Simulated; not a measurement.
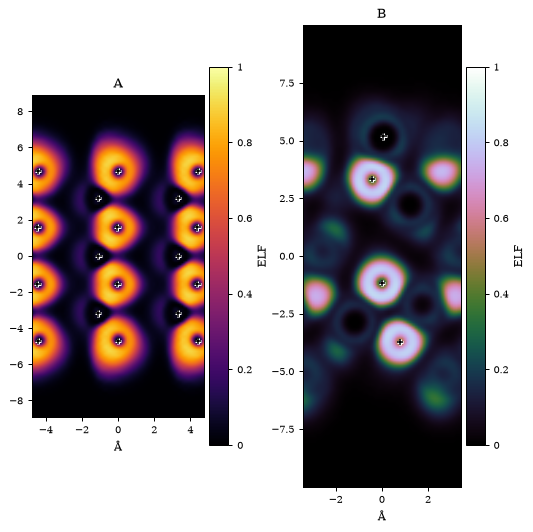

The ELF of 2 systems, each on a plane through atoms (crosses mark nuclei in the plane).

The calculation used DFT PBEsol, scalar-relativistic, plane waves, PAW.

System 1: Al3Ga4N7 (slab), the (100) plane of the calculation cell, a cut from vacuum to vacuum. 

```cif
data_structure
_symmetry_space_group_name_H-M 'P 1'
_symmetry_Int_Tables_number 1
_cell_length_a 3.1426
_cell_length_b 4.4232
_cell_length_c 24.4277
_cell_angle_alpha 90.000
_cell_angle_beta 90.000
_cell_angle_gamma 90.000
_cell_volume 339.55
loop_
_atom_site_label
_atom_site_type_symbol
_atom_site_fract_x
_atom_site_fract_y
_atom_site_fract_z
_atom_site_occupancy
Ga1 Ga 0.00000 0.96087 0.31538 1
N1 N 0.50000 0.75094 0.30738 1
Al1 Al 0.50000 0.50465 0.36970 1
N2 N 0.00000 0.26983 0.37089 1
Ga2 Ga 0.00000 0.00398 0.43609 1
N3 N 0.50000 0.74370 0.43564 1
Al2 Al 0.50000 0.50589 0.50000 1
N4 N 0.00000 0.26583 0.50000 1
Ga3 Ga 0.00000 0.00398 0.56391 1
N5 N 0.50000 0.74370 0.56436 1
Al3 Al 0.50000 0.50465 0.63030 1
N6 N 0.00000 0.26983 0.62911 1
Ga4 Ga 0.00000 0.96087 0.68462 1
N7 N 0.50000 0.75094 0.69262 1
```

System 2: ZnO (slab), the (100) plane of the calculation cell, a cut from vacuum to vacuum. 

```yaml
crystal:
  lattice:
    - [3.23002, 0.00000, 0.00000]
    - [-1.61501, 5.91724, 0.00000]
    - [0.00000, 0.00000, 26.91406]
  atoms:
    - { symbol: O, position: [0.29126, 0.58244, 0.29342] }
    - { symbol: Zn, position: [0.85556, 0.71107, 0.31646] }
    - { symbol: Zn, position: [0.15451, 0.30892, 0.33289] }
    - { symbol: O, position: [0.68722, 0.37432, 0.36996] }
    - { symbol: O, position: [0.99134, 0.98251, 0.35776] }
    - { symbol: Zn, position: [0.51349, 0.02689, 0.40147] }
    - { symbol: Zn, position: [0.77241, 0.54467, 0.42933] }
    - { symbol: O, position: [0.36237, 0.72460, 0.44459] }
    - { symbol: O, position: [0.61765, 0.23525, 0.46481] }
    - { symbol: Zn, position: [0.10961, 0.21919, 0.50242] }
    - { symbol: Zn, position: [0.38610, 0.77214, 0.51515] }
    - { symbol: O, position: [0.96327, 0.92646, 0.54074] }
    - { symbol: O, position: [0.23702, 0.47407, 0.55388] }
    - { symbol: Zn, position: [0.72687, 0.45376, 0.59178] }
    - { symbol: Zn, position: [0.99825, 0.99653, 0.60999] }
    - { symbol: O, position: [0.58041, 0.16086, 0.63200] }
    - { symbol: O, position: [0.85146, 0.70323, 0.64804] }
    - { symbol: Zn, position: [0.31288, 0.62612, 0.68108] }
    - { symbol: Zn, position: [0.62380, 0.24777, 0.70105] }
    - { symbol: O, position: [0.18530, 0.37077, 0.72406] }
```

**Which map belongs to which system?**

Panel A is system 1, Al3Ga4N7: the plane holds N and Al. Al–N (1.87 Å): the ELF peaks at about 0.85 between the atoms: a polar covalent bond. Panel B is system 2, ZnO: the plane holds O and Zn. Zn–O (1.93 Å): the ELF peaks at about 0.85 in the valence shell of O, 0.6 Å from its nucleus, and is about 0.30 at the midpoint (no localised pair shows between them).

Timing: of two timed runs behind this (PBEsol relaxation; inputs of 14 to 20 atoms), the shorter took 1.7 min of wall time and the longer 15 min, on 1 to 2 threads of AMD EPYC 9R45 (Zen 5). Launch command of the longer: `dft run input.yaml --threads 2 --pin off --max-ram 5120MiB --backend cpu --events-out ev --progress --plain --runs-dir out`. The hosts were shared, and the program was a development build.
